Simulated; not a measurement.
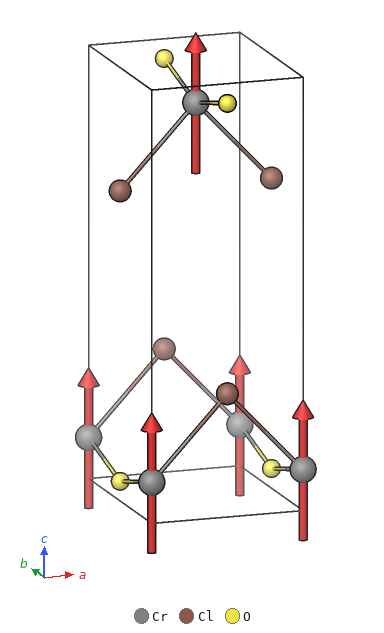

Drawn in the ball-and-stick manner and seen slightly off an axis. Thin lines show the simulation cell, with boundary atoms drawn in all their periodic places. Arrows are the site magnetic moments above 0.25 μB (those induced on non-metal atoms are left out); longer means larger, in their computed directions (spin part only); red points roughly along the largest moment (counted as +), blue roughly against it and purple across it.

This is the state reached for CrClO. Theory: DFT PBE, spin-orbit coupling, plane waves, PAW. Numerical settings: a kinetic-energy cutoff of 420 eV, Brillouin-zone sampling on a 10×8×4 mesh, Gaussian smearing of 0.05 eV, spinor wavefunctions.

Q: Name the magnetic order and give the moments.

A: Ferromagnetic (within this cell). Site moments: 2 Cr +2.6 μB. The net spin moment of the whole cell is 6.0 μB, including what lies between the atoms and on sites without an arrow.

The structure was taken from a structure listed in the Materials Project. Earlier steps of the study, as a rule a relaxation of our own, may have changed the cell and positions, so they can lie some per cent off the listed ones. A calculation with the program used it as input.

Run time: the run behind this (6 atoms in its input, 3 SCF iterations) needed 5.7 min of wall time on 4 threads of Arm Neoverse V1, with a peak memory of 2.9 GiB. The command was `dft run input.yaml --threads 4 --pin off --max-ram 7168MiB --backend cpu --events-out ev --progress --plain --runs-dir out`. The host was shared with other jobs. The program was a development build.
